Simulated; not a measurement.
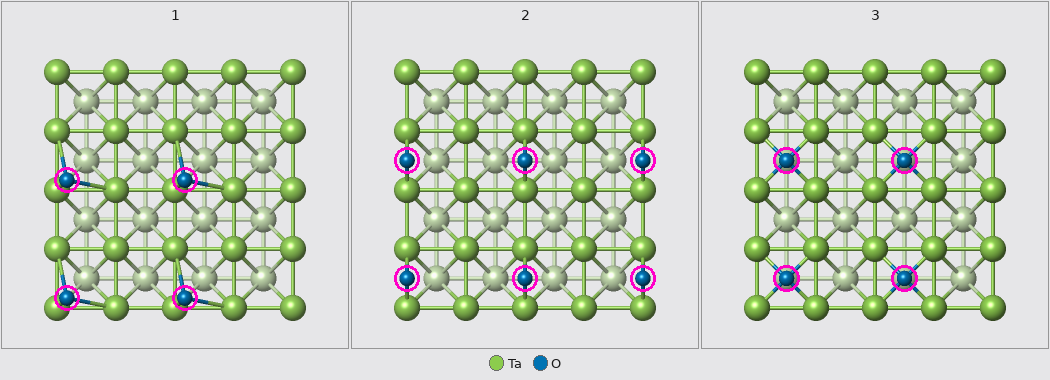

O on a Ta(100) slab cut from the Fm-3m phase, its upper half relaxed before the scan (12 atoms of substrate and one adsorbate in a 2 × 2 cell). O is moved over the surface cell; relaxed at each place: the height of the adsorbate's atoms; substrate rigid; the origin of the map has the adsorbate above Ta9. Places are given modulo a cell vector. The map is drawn in real space over the plane of the surface. The grid has 6 × 6 points; 10 points were computed and 26 follow by symmetry. Places are given in fractions of the 1 × 1 surface cell. Energies: eV, counted from the lowest grid point. Computed with DFT PBE, scalar-relativistic, plane waves, PAW. Settings: cutoff 420 eV, k-mesh 5×5×1, gaussian smearing 0.1 eV, no spin polarisation.

The numbered pictures are structures from this grid. Rings mark the moved atoms.

**Which is the most stable, and how do the others follow?**

3, at a fourfold hollow over a second-layer Ta atom, (3/6, 3/6) of the cell vectors: 0.00 eV; 2, at a bridge site between two Ta atoms, (0/6, 3/6) of the cell vectors: 0.62 eV; 1, at (1/6, 1/6) of the cell vectors [nearest 1 Ta at 1.79 Å]: 1.43 eV.

The map, with the structures marked:

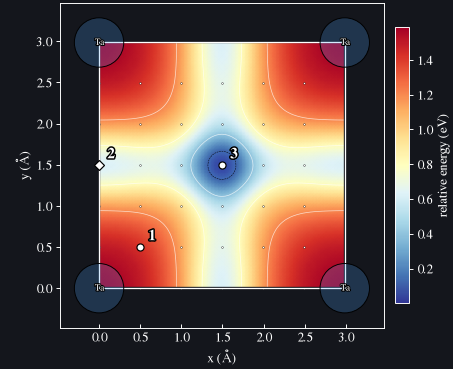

The picture shows a smooth colour map with a few white contour lines, dots at the grid points, labelled circles for the atoms of the top layer and small ones for the second layer, the outline of one cell of the plane. Between grid points the surface is interpolated.

PAW datasets: the set soft_1.

A run of the calculation behind this (13 atoms in its input) needed 4.9 min of wall time on 4 threads of Intel Xeon 6975P-C (Granite Rapids). The command was `dft run input.yaml --threads 4 --pin off --max-ram 12288MiB --backend cpu --events-out ev --progress --plain --runs-dir out`. The host was shared with other jobs. The program was a development build.
